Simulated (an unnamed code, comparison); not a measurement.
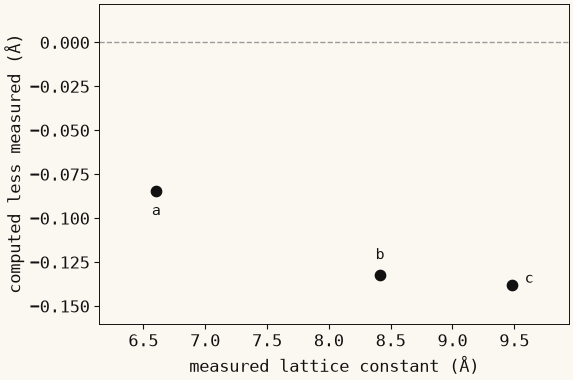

Calculation (unnamed code): density functional and related methods for the ideal system with static nuclei, beside a published experiment.

method LDA; wave cutoff 420 eV; k mesh 4x4x4.

**Figure.** Comparison of calculated and measured values of the lattice constant for Mg₂V₂O₇ (alpha, monoclinic), space group P2_1/c (No. 14). The deviations are plotted against the measured values.

The measurement: powder XRD, Rietveld; powder.

The mean deviation, computed less measured, is −0.118 Å and the mean absolute deviation 0.118 Å; every computed value is too low. The values, computed (measured): a 6.521 (6.605); b 8.282 (8.414); c 9.345 (9.483).

Caveats: about the measurement of a: refined with a second, slightly different monoclinic Mg2V2O7 cell (16%) in the same powder; same cell edge in the same P2_1/c setting; measured on the majority cell of a two-cell refinement, computed for static nuclei; about the measurement of b: refined with a second, slightly different monoclinic Mg2V2O7 cell (16%) in the same powder; same cell edge (unique axis) in the same setting; measured on the majority cell, computed for static nuclei; about the measurement of c: refined with a second, slightly different monoclinic Mg2V2O7 cell (16%) in the same powder; same cell edge in the same P2_1/c setting; measured on the majority cell, computed for static nuclei.

Notes kept with the whole set of runs made for this paper; some concern runs or levels that aren't shown here:
- Plain PBE (with or without D3, U or spin-orbit coupling) is not among the levels shown.
- r2SCAN is not among the levels shown.

Cost: 6 of the runs behind this (unnamed code; inputs of 44 atoms) took 38 s to 7.5 min of wall time each (median 5.2 min), on 8 threads of AMD EPYC (Zen 3). For example: LDA single point, 47 s; LDA cell relaxation (2 runs), 5.6 to 6.9 min each. Launch command: `dft run input.yaml --threads 8 --pin off --max-ram 22528MiB --backend cpu --events-out ev --progress --plain --runs-dir out`. This isn't a like-for-like benchmark. The hosts were shared with other jobs. The unnamed code was a development build.
